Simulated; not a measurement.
A series of calculations on Ti2C

### Relaxation

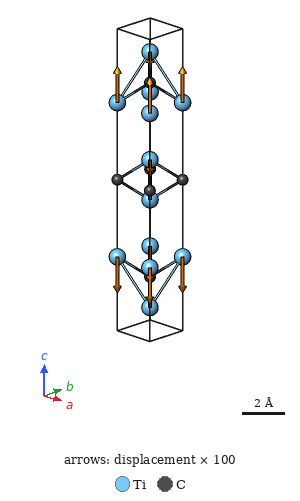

A relaxation of a crystal of Ti₂C (set up in R-3m). The starting structure is drawn; orange arrows show the displacements (the part carried along by the change of the cell is left out), magnified 100 times.

The picture is a ball-and-stick view of the conventional cell (3 times the calculation's cell), seen from a free direction. Lengths and directions refer to the drawn axes.

Case: volume × 1.06, shape and atoms relaxed.

Method: DFT PBEsol, scalar-relativistic, plane waves, PAW.

Input file:
```yaml
crystal:
  lattice:
    - [1.5533314359, 0.8968163227, 4.8852231563]
    - [-1.5533314359, 0.8968163227, 4.8852231563]
    - [0.0, -1.7936326453, 4.8852231563]
  atoms:
    - { symbol: Ti, position: [0.2446156186, 0.2446156186, 0.2446156186] }
    - { symbol: Ti, position: [0.7553843814, 0.7553843814, 0.7553843814] }
    - { symbol: C, position: [0.5, 0.5, 0.5] }
basis:
  ecutwfc: 420
kpoints:
  mp_grid: { grid: [18, 18, 18] }
hamiltonian:
  xc: pbesol
scf:
  occupations: { method: gaussian, width: 0.1 }
output:
  forces: true
  stress: true
  eigenvalues: true
  write_density: true
  write_potential: true
  elf: true
  volumetric_format: npy
relax:
  adjacent_minimum: "off"
  f_tol: 0.01
  max_steps: 30
  cell: { stress_tol: 0.1, fix: [volume] }
```

Launched with:
```bash
dft run input.yaml --threads 1 --pin off --max-ram 2560MiB --backend cpu --events-out ev --progress --plain --runs-dir out
```

### Which element moves most?

Titanium: up to 0.018 Å, against 0.000 Å for carbon.

### What happened in the run?

The largest moves relative to the cell, 0.018 Å, are those of Ti1 and Ti2. Ti2 goes along +c. C stays in place. The drawn cell changes at constant volume: a = b 3.107 → 3.099 Å (−0.2 %), c 14.656 → 14.725 Å (+0.5 %). Near-neighbour distances that change, for instance: Ti1–Ti2 3.159 → 3.197 Å, Ti1–Ti2 (another image) 2.905 → 2.882 Å, Ti1–C3 2.127 → 2.116 Å, Ti1–Ti1 3.107 → 3.099 Å. The space group stays R-3m (No. 166). The energy falls by 1.9 meV per atom in 2 accepted moves (3 points after the start). The largest force component goes from 0.31 to 0.0027 eV/Å. Pressure: −8.79 GPa at the start and −7.22 GPa at the end. The SCF was repeated once at an unchanged geometry on a basis and grid sized afresh for the cell, which shifted the energy by less than 0.05 meV per atom at most. The run took 92 s on 1 thread of AMD EPYC 7R43 64-Core Processor (Zen 3), with other jobs on the host, peak memory 0.75 GiB.

Limits of the set-up: without a dispersion correction the spacing of layers or molecules that only dispersion holds together is unreliable.

### Relaxation

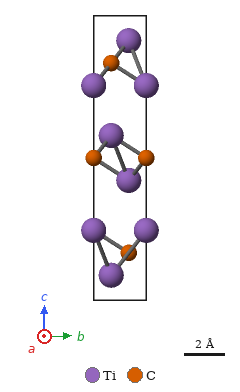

Solid Ti₂C (set up in R-3m), before the relaxation. A ball-and-stick model of the conventional cell (3 times the calculation's cell), seen along the a axis. Lengths and directions refer to the drawn axes.

Method: DFT PBEsol, scalar-relativistic, plane waves, PAW.

The input:
```yaml
crystal:
  lattice:
    - [1.540698181, 0.8895225095, 4.8137698526]
    - [-1.540698181, 0.8895225095, 4.8137698526]
    - [0.0, -1.779045019, 4.8137698526]
  atoms:
    - { symbol: Ti, position: [0.24549783, 0.24549783, 0.24549783] }
    - { symbol: Ti, position: [0.75450217, 0.75450217, 0.75450217] }
    - { symbol: C, position: [0.5, 0.5, 0.5] }
basis:
  ecutwfc: 420
kpoints:
  mp_grid: { grid: [18, 18, 18] }
hamiltonian:
  xc: pbesol
scf:
  occupations: { method: gaussian, width: 0.1 }
output:
  forces: true
  stress: true
  eigenvalues: true
relax:
  adjacent_minimum: "off"
  f_tol: 0.005
  max_steps: 80
  cell: { stress_tol: 0.05 }
```

Command:
```bash
dft run input.yaml --threads 1 --pin off --max-ram 2560MiB --backend cpu --events-out ev --progress --plain --runs-dir out
```

Predict the outcome.

Answer. Over 3 accepted moves (5 points after the start) the energy falls by 5.0 meV per atom. The largest force component goes from 0.2 to 0.00018 eV/Å. Pressure: −4.69 GPa at the start and −0.02 GPa at the end. The line search rejected the trial step at point 1 of the run, counted from 0. The SCF was repeated once at an unchanged geometry on a basis and grid sized afresh for the cell, which shifted the energy by 0.3 meV per atom at most. The largest moves relative to the cell, 0.005 Å, are those of Ti1 and Ti2. Ti1 goes along +c. C stays in place. The drawn cell changes as follows: a = b 3.081 → 3.053 Å (−0.9 %), c 14.441 → 14.318 Å (−0.9 %); the volume changes by −2.7 %. Some distances before and after: Ti1–Ti2 3.099 → 3.064 Å, Ti1–Ti1 3.081 → 3.053 Å, Ti1–Ti2 (another image) 2.889 → 2.871 Å, Ti1–C3 2.112 → 2.095 Å. The space group stays R-3m (No. 166). The run took 110 s on 1 thread of AMD EPYC 7R43 64-Core Processor (Zen 3), with other jobs on the host, peak memory 0.71 GiB.

The end point in the same view:

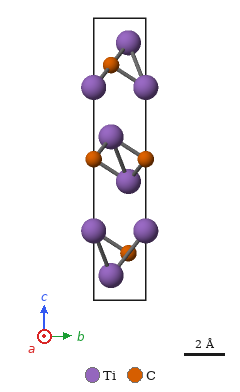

Limits of the set-up: without a dispersion correction the spacing of layers or molecules that only dispersion holds together is unreliable.

### A change

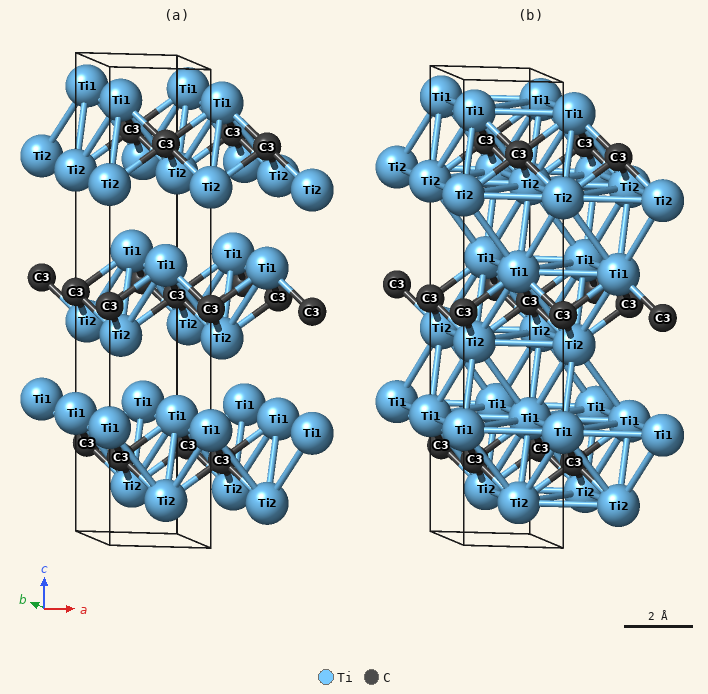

Left: crystalline Ti$_{2}$C (set up in R-3m). Right: the same structure after one change, at the same scale. Style: ball-and-stick. Shown: the conventional cell (3 times the calculation's cell), repeated 2 × 2 × 1 with one cell outlined, slightly off an axis. Lengths and directions refer to the drawn axes.

Method: DFT PBEsol, scalar-relativistic, plane waves, PAW. Settings: plane-wave cutoff 420 eV; k-point mesh 18 × 18 × 18; occupations gaussian; smearing width 0.1 eV; no spin polarisation.

### Which change leads from the left to the right?

The volume is changed by −6.0 %. The cell's shape and the atoms are relaxed at that volume.

### What does the change do?

Cell: a = b 3.053 → 3.000 Å (−1.7 %), c 14.318 → 13.937 Å (−2.7 %). Volume −6.0 %. The largest moves relative to the cell, 0.032 Å, are those of Ti1 and Ti2. Ti2 goes along −c. C stays in place. Some distances before and after: Ti–Ti 3.056 → 2.939 to 3.000 Å, C–Ti 2.095 → 2.071 Å, Ti–Ti 2.871 → 2.856 Å. The space group stays R-3m (No. 166). Energy change: +22.8 meV per atom. The pressure goes from 0.0 to 10.2 GPa.

Limits of the set-up: without a dispersion correction the spacing of layers or molecules that only dispersion holds together is unreliable.
